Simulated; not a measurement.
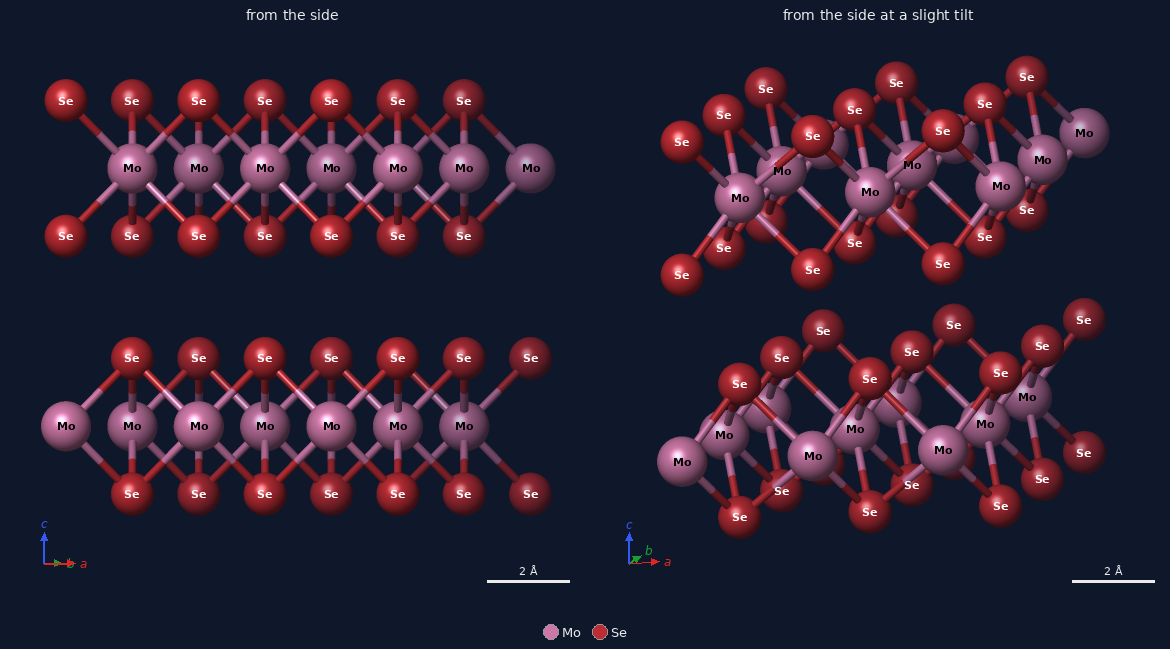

A ball-and-stick picture of a periodic slab, seen from the side and from the side at a slight tilt. The surface normal points up in side views; the vacuum is left out. 3×3 cells are drawn in the plane, with atoms at the edges repeated.

The cell holds 2 Mo, 4 Se.

Question: How is each face terminated?

Answer: The top face ends in Se, the bottom face in Se. The two faces are alike.

Question: How thick is it?

Answer: About 10 Å from the lowest to the highest atom.

Question: What layers make up the slab, from top to bottom?

Answer: Six planes: Se / Mo / Se / Se / Mo / Se.

Provenance: a structure as deposited in the Crystallography Open Database. The crystal was then opened or pressed together across a cut. It was run through an electronic-structure code as a DFT input.

Run time: the PBE+D3(BJ) single point behind this (6 atoms in its input) took 3.4 s on 2 threads of Intel Xeon 6975P-C (Granite Rapids), with a peak memory of 0.6 GiB. The host was shared, so the time is rough. The program was a development build.
